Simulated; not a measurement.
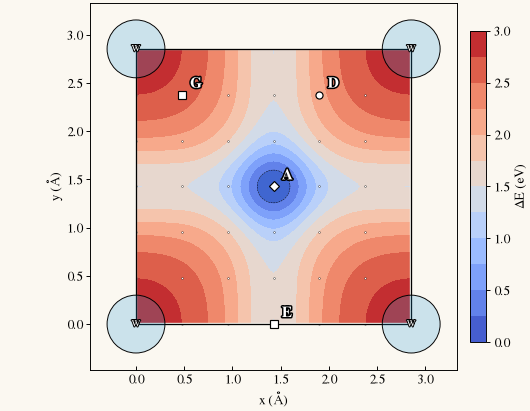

N on a W(100) slab cut from the Fm-3m phase, its upper half relaxed before the scan (12 atoms of substrate and one adsorbate in a 2 × 2 cell). N is moved over the surface cell; relaxed at each place: the height of the adsorbate's atoms; substrate rigid; the origin of the map has the adsorbate above W9. Places are given modulo a cell vector. The map is drawn in real space over the plane of the surface. The scan uses a 6 × 6 grid; 10 points were computed and 26 follow by symmetry. Places are given in fractions of the 1 × 1 surface cell. Energies: eV, counted from the lowest grid point. The calculation used DFT PBE, scalar-relativistic, plane waves, PAW. Settings: cutoff 420 eV, k-mesh 5×5×1, gaussian smearing 0.1 eV, no spin polarisation.

Drawn: filled contours, dots at the grid points, labelled circles for the atoms of the top layer and small ones for the second layer, the outline of one cell of the plane, lettered points. Between grid points the surface is interpolated.

**Is D the lowest point of the computed grid?**

No. D lies 2.13 eV above the lowest grid point, which is at a fourfold hollow over a second-layer W atom, (3/6, 3/6) of the cell vectors.

**What kind of point is each of A, D, E: minimum, saddle, maximum or slope?**

A: minimum; D: on a slope; E: minimum. (In these two coordinates alone; a stationary point may lie a little off the grid point.)

PAW datasets: the set soft_1.

Time and hardware: the run behind this (13 atoms in its input) needed 9.7 min of wall time on 4 threads of Arm Neoverse V2. The command was `dft run input.yaml --threads 4 --pin off --max-ram 12288MiB --backend cpu --events-out ev --progress --plain --runs-dir out`. The host was shared with other jobs. The program was a development build.
